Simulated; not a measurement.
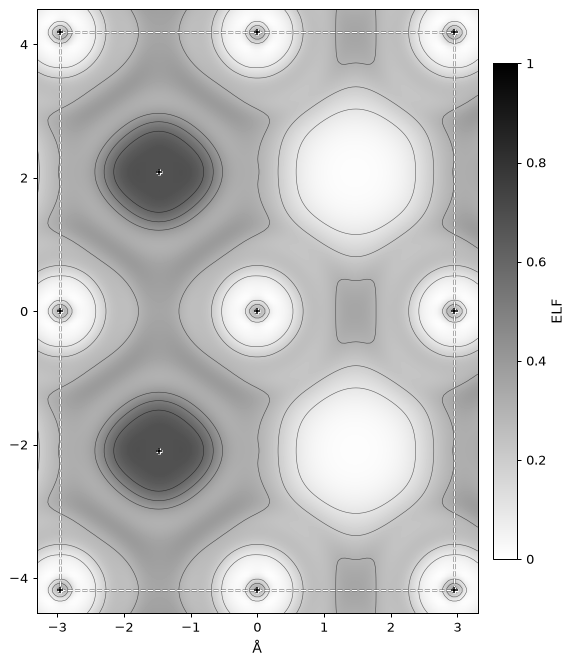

The electron localisation function on a plane through atoms (crosses mark nuclei in the plane).

The calculation used DFT, PBEsol, PAW with the program's default frozen-core files, scalar-relativistic.

Candidates:
A. LaHg₂, a = 5.06 Å, b = 5.06 Å, c = 3.65 Å, α = 90.00°, β = 90.00°, γ = 120.00°. Space group P-3m1; changed on purpose from its base cell (equal xx and yy strain of +2 %, PAW files); computed pressure about −3 GPa in this cell; computed without spin polarisation.
B. Ga₂Pt, a = 5.91 Å, b = 5.91 Å, c = 5.91 Å, α = 90.00°, β = 90.00°, γ = 90.00°. Space group Fm-3m.
C. Si₂Mo, a = 3.16 Å, b = 3.16 Å, c = 7.75 Å, α = 90.00°, β = 90.00°, γ = 90.00°. Space group I4/mmm; computed pressure about 7 GPa in this cell; computed without spin polarisation.

Which system is this?

Candidate B: Ga₂Pt on the (011) plane of the conventional cell, which holds Ga and Pt. Ga–Pt (2.56 Å): the ELF is about 0.40 at the midpoint.

Run times: 3 timed runs behind this (inputs of 3 atoms) took 16 to 40 s of wall time each, on one thread of various Arm Neoverse processors. The hosts were shared, and the program was a development build.
